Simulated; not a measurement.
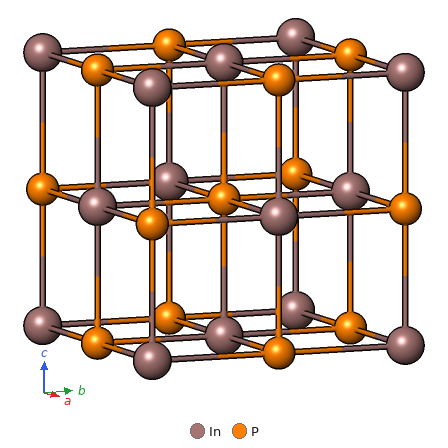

System: InP, space group Fm-3m (No. 225). The picture shows the conventional cell.

Structure:
```
CELL_PARAMETERS angstrom
0.00000 2.72954 2.72954
2.72954 0.00000 2.72954
2.72954 2.72954 0.00000
ATOMIC_POSITIONS crystal
In 0.00000 0.00000 0.00000
P 0.50000 0.50000 0.50000
```

Calculation: plane-wave density functional theory, PAW datasets, Gaussian smearing 0.05 eV: equation of state, the given cell scaled in volume with shape and atoms relaxed at each volume (as far as symmetry leaves them free); third-order Birch-Murnaghan fit. Level: PBEsol, no spin polarisation.

```json
{"setting": "PAW set", "value": "soft_2"}
{"setting": "wave cutoff", "value": "420 eV"}
{"setting": "k mesh", "value": "10×10×10"}
```

V(given) is 20.34 Å³/atom.

Predict the energy above the given cell and pressure against V/V(given). The V/V(given) takes the values 0.96, 0.98, 1.00, 1.02, 1.04.

A third-order Birch–Murnaghan fit gives V0 = 20.33 Å³/atom, B0 = 84.4 GPa and B′ = 4.9. The energy above the given cell is 9.17 meV/atom at V/V(given) 0.96 and 8.03 meV/atom at 1.04; the lowest computed point is at V/V(given) 1.00 (0.00 meV/atom), and no other minimum shows among the points. The pressure falls from 3.788 GPa at V/V(given) 0.96 to −3.017 GPa at 1.04, and changes sign near 1.00. The solid is metallic at every point.

```tsv
V/V(given)	energy above the given cell (meV/atom)	pressure (GPa)
0.96	9.17	3.788
0.98	2.18	1.778
1.00	0.00	-0.011
1.02	2.11	-1.602
1.04	8.03	-3.017
```

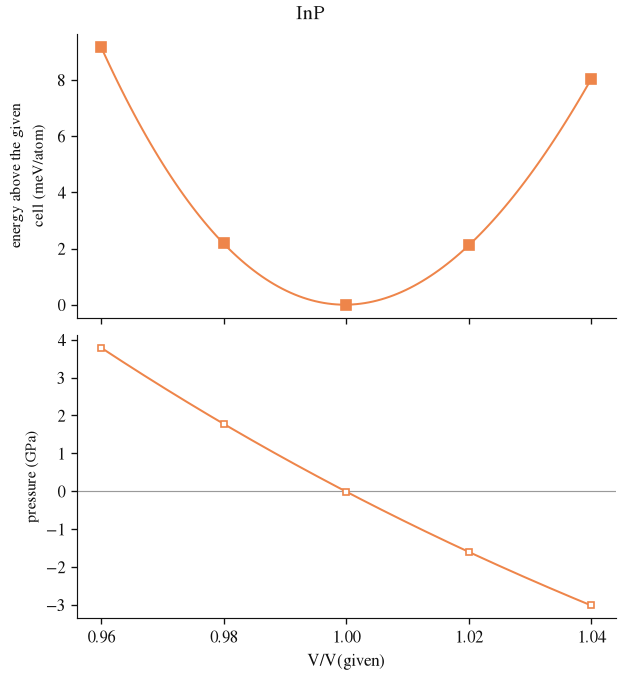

Time and hardware: 5 of the runs behind this (PBEsol single point; inputs of 2 atoms) took 0.95 to 3.3 s of wall time each (median 1 s), on 4 threads (processor not recorded). The program was a development build.
